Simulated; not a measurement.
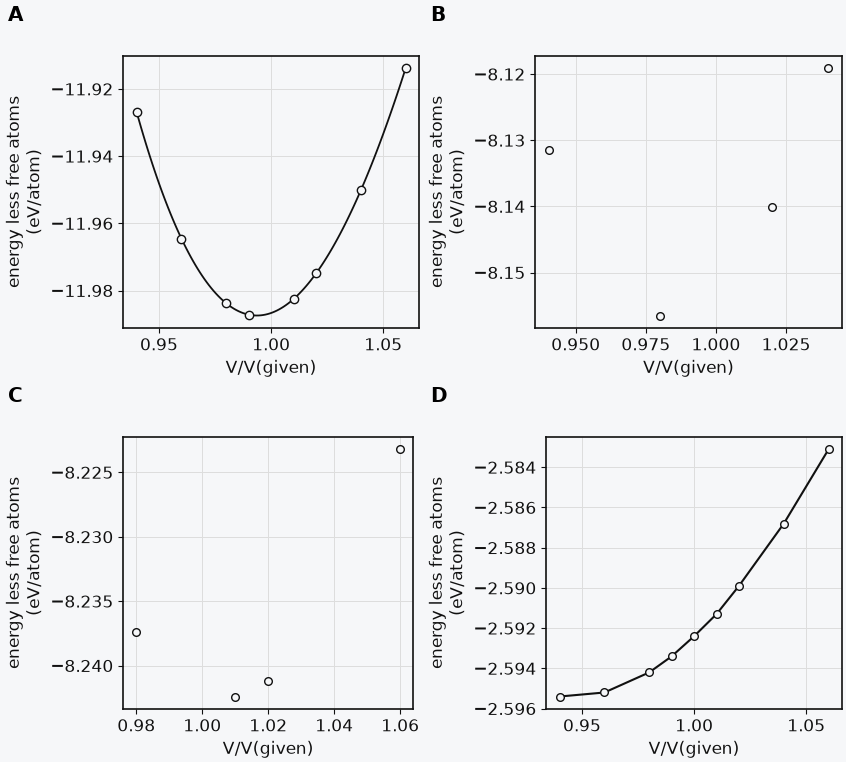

Each panel shows the energy less free atoms against V/V(given) for one of these solids: NaH, Fm-3m (No. 225), 14.5 Å³/atom; Os, P6_3/mmc (No. 194), 14.0 Å³/atom; Rh, Fm-3m (No. 225), 13.8 Å³/atom; SiO₂, I-42d (No. 122), 14.1 Å³/atom.

Method: periodic Kohn-Sham DFT of a crystal at fixed atoms, scaled to the stated factor times the given cell; pressure positive in compression, energy less spherical unpolarised free atoms. Level: PBEsol.

Q: Which panel belongs to which solid?

A: A is Os (energy less free atoms from −11.9872 eV/atom to −11.9138 eV/atom, V0 13.89 Å³/atom, B0 431 GPa); B is Rh (energy less free atoms from −8.1565 eV/atom to −8.1191 eV/atom); C is SiO₂ (energy less free atoms from −8.2424 eV/atom to −8.2232 eV/atom); D is NaH (energy less free atoms from −2.5954 eV/atom to −2.5831 eV/atom).

For Os, limits of the calculation: no spin-orbit coupling on heavy atoms; the atomic fractions, and in a volume scan the shape, are frozen while scaling, which makes layered, chain and framework solids too stiff.

For SiO₂, limits of the calculation: the atomic fractions, and in a volume scan the shape, are frozen while scaling, which makes layered, chain and framework solids too stiff.

Time and hardware: 25 timed runs behind this took 2.4 s to 1.8 min of wall time each (median 14 s), on 1 to 2 threads of Arm Neoverse V1 or Arm Neoverse V2. Launch command of the longest: `dft run input.yaml --threads 2 --pin off --max-ram 8192MiB --backend cpu --events-out ev --progress --plain --runs-dir out`. The hosts were shared with other jobs. The program was a development build.
